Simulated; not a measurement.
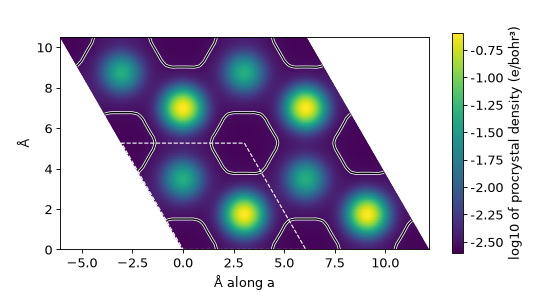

Procrystal electron density of K3Sb (P6_3/mmc), computed on the section z = 0.017 (parallel to a and b; the dashed line is one cell). It is the sum of the densities of spherically averaged neutral Hartree-Fock atoms, not a self-consistent density. The black line is the 0.003 e/bohr³ contour that bounds the voids. From Rb on the atoms have core potentials, so only their outer electrons count. The usual level for crystal voids is 0.002 e/bohr³; this crystal has almost no region below it, so a higher level is used, which marks the interstitial space of lowest density.

Source of the atomic positions: the end point of a relaxation with the program, DFT, r2SCAN, plane waves, PAW.

```
K Sb
1.0
     6.07183    0.00000    0.00000
    -3.03592    5.25836    0.00000
     0.00000    0.00000   10.76521
K Sb
6 2
Direct
  0.33333 0.66667 0.91743
  0.66667 0.33333 0.41743
  0.00000 0.00000 0.25000
  0.00000 0.00000 0.75000
  0.33333 0.66667 0.58257
  0.66667 0.33333 0.08257
  0.66667 0.33333 0.75000
  0.33333 0.66667 0.25000
```

Question: What share of the cell is void by this measure?

Answer: The voids take about 6.1 % of the cell (21 Å³ of 343.7 Å³) and are bounded by about 51 Å² of surface per cell.

Question: What shape does the empty space take in three dimensions?

Answer: They are isolated pockets that do not connect across cells.

Question: How low does the density fall, and where?

Answer: To about 0.0026 e/bohr³ near 0.03, 0.06, 0.02 (fractional), 2.5 Å from the nearest nucleus.

Question: At what density do the voids first join through the crystal?

Answer: At about 0.0038 e/bohr³, as a two-dimensional network in layers parallel to (001).

Run time: the r2SCAN relaxation behind this (8 atoms in its input) needed 43 s on 2 threads of AMD EPYC 7R13 (Zen 3), with a peak memory of 1.5 GiB. The command was `dft run input.yaml --threads 2 --pin off --max-ram 18432MiB --backend cpu --events-out ev --progress --plain --runs-dir out`. The host was shared, so the time is rough. The program was a development build.
